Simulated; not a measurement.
## Two runs on TaN

System: TaN (Fm-3m, 2 atoms in the cell).
Method of run A: DFT PBEsol, scalar-relativistic, plane waves, PAW, no spin polarisation.

The structure derives from a Materials Project entry. Text and figures count atoms from 1; the logs count them from 0 in places.

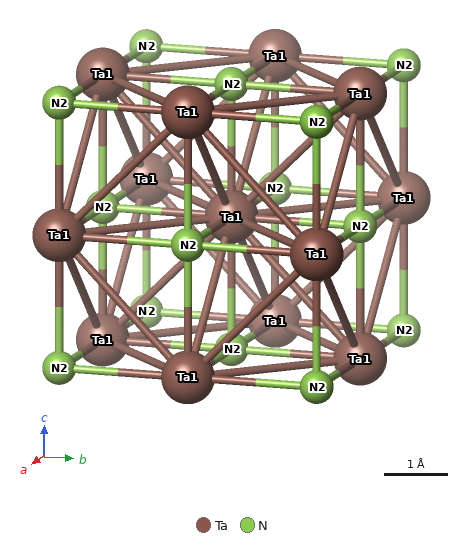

**Figure 1.** The structure as given in the input (ball-and-stick view of the cell 4 times as large as that of the calculation, set on its symmetry axes, seen slightly off an axis; atoms are numbered from 1 in the order of the input). Near neighbours in the crystal (not all of them lie inside the picture): Ta has 6 N at 2.19 Å and 12 Ta at 3.09 Å; N has 6 Ta at 2.19 Å.

Input file, run A:
```yaml
crystal:
  lattice:
    - [0.0, 2.1879310204, 2.1879310204]
    - [2.1879310204, 0.0, 2.1879310204]
    - [2.1879310204, 2.1879310204, 0.0]
  atoms:
    - { symbol: Ta, position: [0.5, 0.5, 0.5] }
    - { symbol: "N", position: [0.0, 0.0, 0.0] }
basis:
  ecutwfc: 420
kpoints:
  mp_grid: { grid: [16, 16, 16] }
  band_path:
    path:
      - [0.0, 0.0, 0.0]
      - [0.5, 0.0, 0.5]
      - [0.625, 0.25, 0.625]
      - [0.375, 0.375, 0.75]
      - [0.5, 0.5, 0.5]
      - [0.5, 0.25, 0.75]
      - [0.0, 0.0, -0.5]
    npoints: 1
hamiltonian:
  xc: pbesol
scf:
  occupations: { method: gaussian, width: 0.1 }
  n_extra_bands: 4
output:
  forces: true
  stress: true
  eigenvalues: true
```

Command:
```bash
dft run input.yaml --threads 1 --pin off --max-ram 2560MiB --backend cpu --events-out ev --progress --plain --runs-dir out
```

Hardware: 1 thread of AMD EPYC (Zen 3), 189 GiB of memory available, shared host.

Output, shortened to warnings, some set-up lines, iterations and results (run A):
```
Basis set: ecut = 420 eV, 411 PW (Γ), exchange–correlation on 48×48×48 points (8 copies of the dense FFT grid, shifted against one another)
Symmetry: 48 space group operations
k-points: 145 of 4096
Initial density: superposition of atomic densities (neutral atoms: chi_scale 0, normalization atom), corrected by the library's trained network
[...]
SCF iter   1: F=—  HF=-10187.069082 eV  |F-HF|=—  |Δ(HF+E_count)|=         —  Δρ=1.44e-2  dr2=4.45e-2  ethr=1.77e-3  ⟨swp⟩=5.4  Hψ=9644  notcnv=0
SCF iter   2: F=—  HF=-10187.062426 eV  |F-HF|=—  |Δ(HF+E_count)|=   6.66e-3  Δρ=8.33e-3  dr2=1.66e-2  ethr=2.47e-4  ⟨swp⟩=1.0  Hψ=3045  notcnv=0
SCF iter   3: F=—  HF=-10187.058482 eV  |F-HF|=—  |Δ(HF+E_count)|=   3.94e-3  Δρ=7.86e-4  dr2=6.49e-5  ethr=9.21e-5  ⟨swp⟩=2.1  Hψ=2403  notcnv=0
SCF iter   4: F=—  HF=-10187.058449 eV  |F-HF|=—  |Δ(HF+E_count)|=   3.33e-5  Δρ=1.17e-4  dr2=3.09e-6  ethr=3.61e-7  ⟨swp⟩=2.0  Hψ=3165  notcnv=0
SCF iter   5: F=-10187.058448 eV  HF=-10187.058448 eV  |F-HF|=9.61e-9  |Δ(HF+E_count)|=   8.67e-7  Δρ=1.42e-5  dr2=1.92e-8  ethr=1.72e-8  ⟨swp⟩=2.9  Hψ=3062  notcnv=0
SCF iter   6: F=-10187.058448 eV  HF=-10187.058448 eV  |F-HF|=1.00e-10  |Δ(HF+E_count)|=   3.16e-9  Δρ=1.45e-6  dr2=1.06e-10  ethr=1.07e-10  ⟨swp⟩=2.5  Hψ=6655  notcnv=0
SCF 1 converged in 6 iterations: F = -10187.058448 eV  dr2 = 1.06e-10
NSCF: frozen V_eff on 7 k-points
SCF converged after 6 iterations
Free energy (F): -10187.058448 eV
Harris-Foulkes:  -10187.058448 eV  (|F-HF|=1.00e-10)
Internal energy: -10187.052826 eV  (E = F + TS)
E sigma→0 (E₀):  -10187.055637 eV
Entropy (-TS):   -0.005622 eV (-2.811 meV/atom)
Fermi energy:    21.874059 eV
--- Per-component energies (eV) ---
  E_band       = -40.911858
  E_kinetic    = 501.621064
  E_local      = -574.625468  (includes V_loc(G=0)·N_el)
  E_nonlocal   = 62.962264
  E_hartree    = 193.338560
  E_xc         = -278.424337
  E_vxc        = -282.378933  (∫ρ·V_xc dr)
  E_paw        = -8395.600027  (= ΣΔE_a)
  E_vpaw       = -135.168112  (= ΣTr[D̂ρ^β])
  E_aug_tail   = 0.000239  (compensation charges beyond the density's cutoff)
  E_ewald      = -1696.566866
  E_core_change = 0.241745  (= ΣΔE_core)
  E_smearing   = -0.005622  (= −TS)
  E_closure    = 0.000000  (closes the sum)
  Σ components = -10187.058448   (vs F -10187.058448, Δ=0.00e0)
--- Forces (eV/Å), atoms counted from 1 ---
  atom   1  Ta     0.00000000    -0.00000000    -0.00000000
  atom   2  N     -0.00000000     0.00000000     0.00000000
  max |Σ_I F_I| component: 2.54e-29 eV/Å
--- Stress (GPa, compression-positive) ---
       -0.008659      -0.000000      -0.000000
        0.000000      -0.008659       0.000000
       -0.000000      -0.000000      -0.008659
  P = ⅓ Tr σ = -0.0087 GPa (-0.087 kbar)
```

The input of run B differs as follows (lines with − go, lines with + come):
```diff
-    - [0.0, 2.1879310204, 2.1879310204]
-    - [2.1879310204, 0.0, 2.1879310204]
-    - [2.1879310204, 2.1879310204, 0.0]
+    - [0.0, 2.211323, 2.211323]
+    - [2.211323, 0.0, 2.211323]
+    - [2.211323, 2.211323, 0.0]
-  mp_grid: { grid: [16, 16, 16] }
-  band_path:
-    path:
-      - [0.0, 0.0, 0.0]
-      - [0.5, 0.0, 0.5]
-      - [0.625, 0.25, 0.625]
-      - [0.375, 0.375, 0.75]
-      - [0.5, 0.5, 0.5]
-      - [0.5, 0.25, 0.75]
-      - [0.0, 0.0, -0.5]
-    npoints: 1
+  mp_grid: { grid: [8, 8, 8] }
-  n_extra_bands: 4
```

How does run B compare with run A?

With the same functional and potentials, run B lies 23.1 meV per atom higher (other lines of the input change too). The pressure goes from −0.01 to −10.47 GPa. The volume per atom goes from 10.47 to 10.81 Å³. The number of SCF iterations is the same. The irreducible k-points go from 145 to 29. On the same kind of shared host run B took about 0.66 times as long.

Output, shortened to warnings, some set-up lines, iterations and results (run B):
```
Basis set: ecut = 420 eV, 411 PW (Γ), exchange–correlation on 48×48×48 points (8 copies of the dense FFT grid, shifted against one another)
Symmetry: 48 space group operations
k-points: 29 of 512
Initial density: superposition of atomic densities (neutral atoms: chi_scale 0, normalization atom), corrected by the library's trained network
[...]
SCF iter   1: F=—  HF=-10187.022660 eV  |F-HF|=—  |Δ(HF+E_count)|=         —  Δρ=1.35e-2  dr2=4.10e-2  ethr=1.77e-3  ⟨swp⟩=5.5  Hψ=4480  notcnv=0  defer=13
SCF iter   2: F=—  HF=-10187.014001 eV  |F-HF|=—  |Δ(HF+E_count)|=   8.66e-3  Δρ=5.33e-3  dr2=7.21e-3  ethr=2.28e-4  ⟨swp⟩=1.0  Hψ=725  notcnv=0  defer=13
SCF iter   3: F=—  HF=-10187.012318 eV  |F-HF|=—  |Δ(HF+E_count)|=   1.68e-3  Δρ=5.79e-4  dr2=5.68e-5  ethr=4.01e-5  ⟨swp⟩=1.8  Hψ=504  notcnv=0  defer=13
SCF iter   4: F=—  HF=-10187.012296 eV  |F-HF|=—  |Δ(HF+E_count)|=   2.25e-5  Δρ=6.80e-5  dr2=1.04e-6  ethr=3.16e-7  ⟨swp⟩=1.8  Hψ=522  notcnv=0  defer=13
SCF iter   5: F=-10187.012296 eV  HF=-10187.012296 eV  |F-HF|=6.80e-10  |Δ(HF+E_count)|=   1.54e-7  Δρ=7.81e-6  dr2=5.67e-9  ethr=5.80e-9  ⟨swp⟩=2.4  Hψ=596  notcnv=0  …
SCF iter   6: F=-10187.012296 eV  HF=-10187.012296 eV  |F-HF|=7.64e-11  |Δ(HF+E_count)|=   1.99e-9  Δρ=8.43e-7  dr2=1.11e-10  ethr=3.15e-11  ⟨swp⟩=5.7  Hψ=2090  notcnv=0
SCF 1 converged in 6 iterations: F = -10187.012296 eV  dr2 = 1.11e-10
SCF converged after 6 iterations
Free energy (F): -10187.012296 eV
Harris-Foulkes:  -10187.012296 eV  (|F-HF|=7.64e-11)
Internal energy: -10187.008813 eV  (E = F + TS)
E sigma→0 (E₀):  -10187.010555 eV
Entropy (-TS):   -0.003482 eV (-1.741 meV/atom)
Fermi energy:    21.192701 eV
--- Per-component energies (eV) ---
  E_band       = -52.930425
  E_kinetic    = 499.280724
  E_local      = -596.409497  (includes V_loc(G=0)·N_el)
  E_nonlocal   = 62.477322
  E_hartree    = 198.919255
  E_xc         = -277.665919
  E_vxc        = -281.391144  (∫ρ·V_xc dr)
  E_paw        = -8395.232476  (= ΣΔE_a)
  E_vpaw       = -134.726526  (= ΣTr[D̂ρ^β])
  E_aug_tail   = 0.000149  (compensation charges beyond the density's cutoff)
  E_ewald      = -1678.620117
  E_core_change = 0.241745  (= ΣΔE_core)
  E_smearing   = -0.003482  (= −TS)
  E_closure    = 0.000000  (closes the sum)
  Σ components = -10187.012296   (vs F -10187.012296, Δ=0.00e0)
--- Forces (eV/Å), atoms counted from 1 ---
  atom   1  Ta     0.00000000     0.00000000     0.00000000
  atom   2  N     -0.00000000     0.00000000    -0.00000000
  max |Σ_I F_I| component: 3.09e-29 eV/Å
--- Stress (GPa, compression-positive) ---
      -10.471945      -0.000000       0.000000
       -0.000000     -10.471945      -0.000000
        0.000000      -0.000000     -10.471945
  P = ⅓ Tr σ = -10.4719 GPa (-104.719 kbar)
```

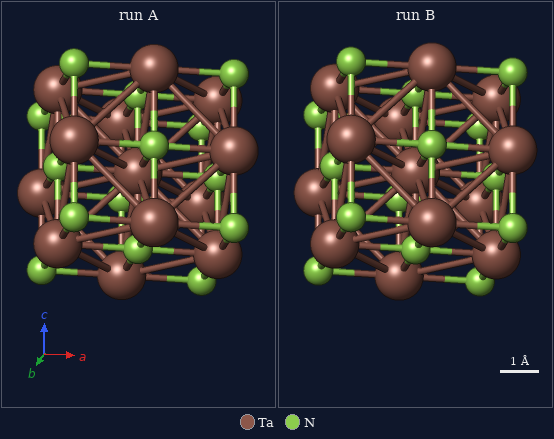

**Figure 2.** The two input geometries at one scale (ball-and-stick view of the cell 4 times as large as that of the calculation, set on its symmetry axes, seen at an oblique angle). No atom moves by more than 0.005 Å relative to the cell. The volume changes by +3.2 %, with a = b = c 4.376 → 4.423 Å (+1.1 %). Among the contacts that change: Ta–Ta 3.094 → 3.127 Å, N–Ta 2.188 → 2.211 Å.

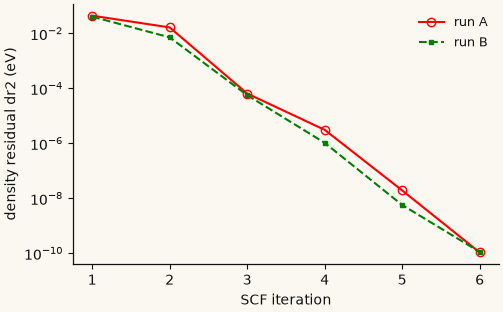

**Figure 3.** Convergence of the two runs: density residual dr2 against the SCF iteration. Run A takes 6 iterations in all, and run B takes 6.

The two runs side by side:

```tsv
quantity	run A	run B
outcome	converged	converged
free energy per atom (eV)	−5093.5292	−5093.5061
energy per atom, smearing taken to zero (eV)	−5093.5278	−5093.5053
gap on the mesh (eV)	0.00	0.00
pressure (GPa)	−0.01	−10.47
volume per atom (Å³)	10.47	10.81
largest force (eV/Å)	0.000	0.000
SCF iterations	6	6
irreducible k-points	145	29
plane waves at Γ	411	411
wall time (shared host)	8.1 s	5.3 s
```

For both runs: Spin–orbit coupling is left out, which matters for Ta. For run B: The cell is under a tension of 10.5 GPa at this level, so it is not at its volume of zero pressure.
